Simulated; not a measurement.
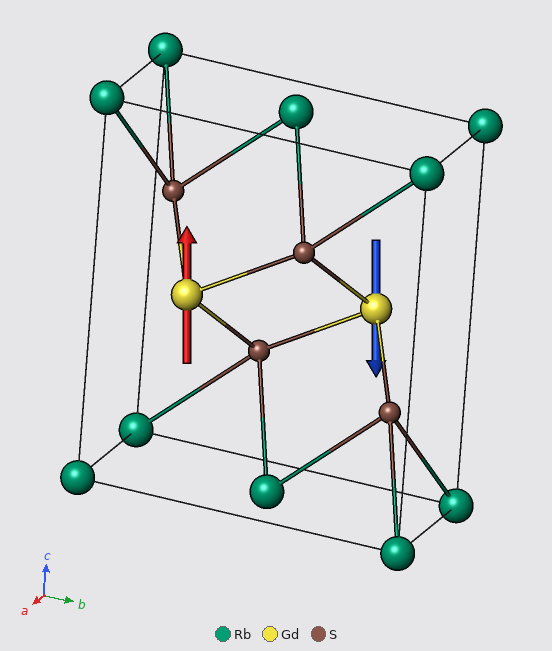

We look at a ball-and-stick model of the crystal slightly off an axis. The box is the cell (the run's own, in a reduced setting); atoms on or close to its faces, edges and corners are drawn wherever they repeat. Arrows are the site magnetic moments above 0.25 μB (those induced on non-metal atoms are left out); longer means larger, and red and blue are up and down (without spin-orbit coupling the axis itself is arbitrary).

This is the lowest state found for RbGdS2. Calculation details: DFT, PAW plane waves, PBE; a 420 eV plane-wave basis, k-points about 0.36 Å⁻¹ apart, Fermi-Dirac smearing of 0.1 eV, collinear spins.

### What order do the moments form, and how large are they?

Antiferromagnetic (within this cell). Site moments: 1 Gd +6.9 μB and 1 Gd −6.9 μB. The net spin moment of the whole cell is 0.0 μB.

About the cell: it is a measured structure from the Crystallography Open Database, scaled to 101.3 % of the listed volume, and it is unrelaxed. It was run through an electronic-structure code as a DFT input.

The run behind this (8 atoms in its input) took 99 s of wall time on one thread (processor not recorded). The program was a development build.
